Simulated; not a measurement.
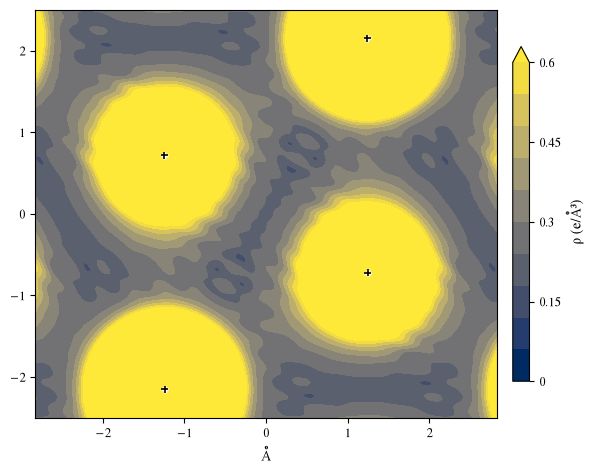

The valence electron density on a plane through atoms (crosses mark nuclei in the plane).

All numbers below come from DFT, PAW plane waves, r2SCAN.

Candidates:
A. CoB2Mo2, a = 3.20 Å, b = 4.58 Å, c = 7.11 Å, α = 90.00°, β = 90.00°, γ = 90.00°. Space group Immm; built by placing these elements on a known structure type; not relaxed (largest force 0.4 eV/Å); computed pressure about −8 GPa in this cell; computed without spin polarisation.
B. TaGe2, a = 4.97 Å, b = 4.97 Å, c = 7.67 Å, α = 90.00°, β = 90.00°, γ = 120.00°. Space group P6₂22; computed pressure about −15 GPa in this cell; computed without spin polarisation.

Which system is this?

Candidate B: TaGe2 on the (001) plane of the conventional cell, which holds Ta and Ge. Ta–Ge (2.87 Å): the density is about 0.3 e/Å³ at the midpoint.

Cost: of two timed runs behind this (inputs of 5 to 9 atoms), the shorter needed 74 s of wall time and the longer 2.2 min, on one thread (processor not recorded). The program was a development build.
